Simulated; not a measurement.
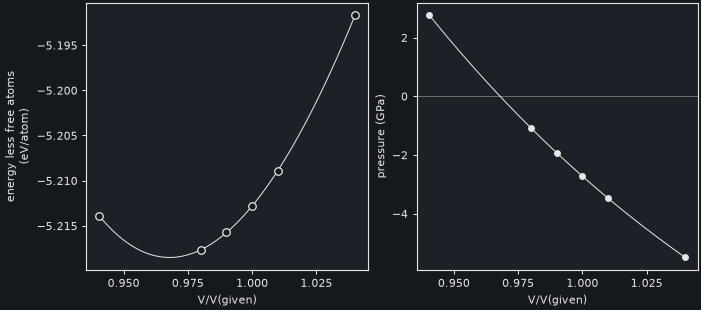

The plot gives the computed energy less free atoms and pressure against V/V(given) for GaP, space group F-43m (No. 216).

The given structure:
```xyz
2
Lattice="0.0000 2.7252 2.7252 2.7252 0.0000 2.7252 2.7252 2.7252 0.0000" Properties=species:S:1:pos:R:3 pbc="T T T"
Ga    0.0000    0.0000    0.0000
P     4.0879    4.0879    4.0879
```

How it was computed, with an electronic-structure code: periodic Kohn-Sham DFT of a crystal at fixed atoms, scaled to the stated factor times the given cell; pressure positive in compression, energy less spherical unpolarised free atoms. Level: LDA.

```
           setting              value
            method  all-electron LAPW
        relativity             scalar
            k mesh           10×10×10
       occupations        Fermi–Dirac
    smearing width            0.05 eV
basis error target     0.5 (meV/atom)
           nucleus           Gaussian
```

V(given) is 20.24 Å³/atom.

### What equilibrium volume and bulk modulus follow from the curve?

A third-order Birch–Murnaghan fit gives V0 = 19.59 Å³/atom, B0 = 89.6 GPa and B′ = 4.3.

### How does the pressure vary with V/V(given)?

It falls from 2.755 GPa at V/V(given) 0.941 to −5.495 GPa at 1.040, and changes sign near 0.969.

Cost: 6 timed runs behind this (inputs of 2 atoms) took 15 to 22 s of wall time each (median 17 s), on one thread of Arm Neoverse V2. Launch command: `dft run input.yaml --threads 1 --pin off --max-ram 3072MiB --backend cpu --events-out ev --progress --plain --runs-dir out`. The hosts were shared, and the program was a development build.
